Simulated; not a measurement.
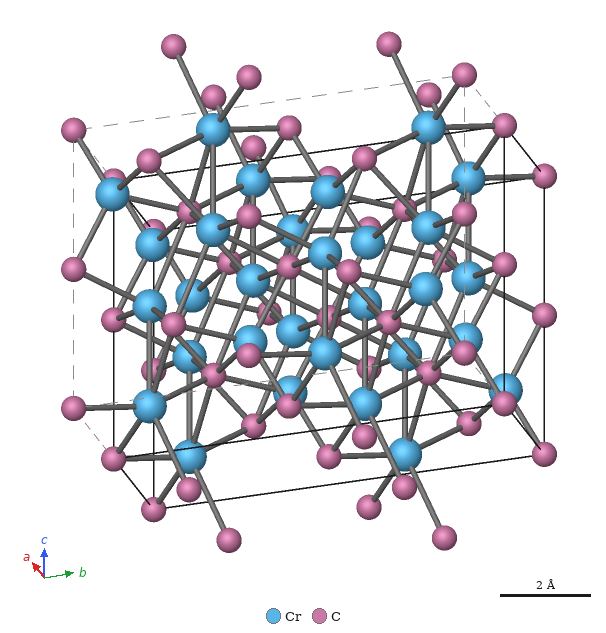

Ball-and-stick drawing of the structure, looking from a general direction. The solid box is one conventional unit cell, and 2×1×1 cells are shown. Some atoms of the next cells are drawn as well. Cell: a = 2.811 Å, b = 9.183 Å, c = 6.842 Å, α = 90.00°, β = 90.00°, γ = 90.00°.

Notes on the structure:

- The structure is one of Cr3C2.
- Its lattice is base-centred orthorhombic, its space group Cmcm (No. 63).
- It has 20 atoms to the cell (12 Cr, 8 C).
- Coordination numbers (contacts within bonding distance): Cr 4 to 6 (mean 5.3) and C 6 to 8 (mean 7.0). Not all metal-metal contacts are counted.

The cell started as a structure listed in the Materials Project. Earlier steps of the study may have refined or changed the cell and positions. A calculation with the program used it as input.

At this level of theory the cell isn't at rest (compressed, at 4 GPa), so its distances can differ from those at equilibrium, the more so the softer the solid.

Time and hardware: the PBE single point behind this (10 atoms in its input) took 7.9 s of wall time on 4 threads of Intel Xeon 6975P-C (Granite Rapids), with a peak memory of 0.74 GiB. The host was shared with other jobs. The program was a development build.
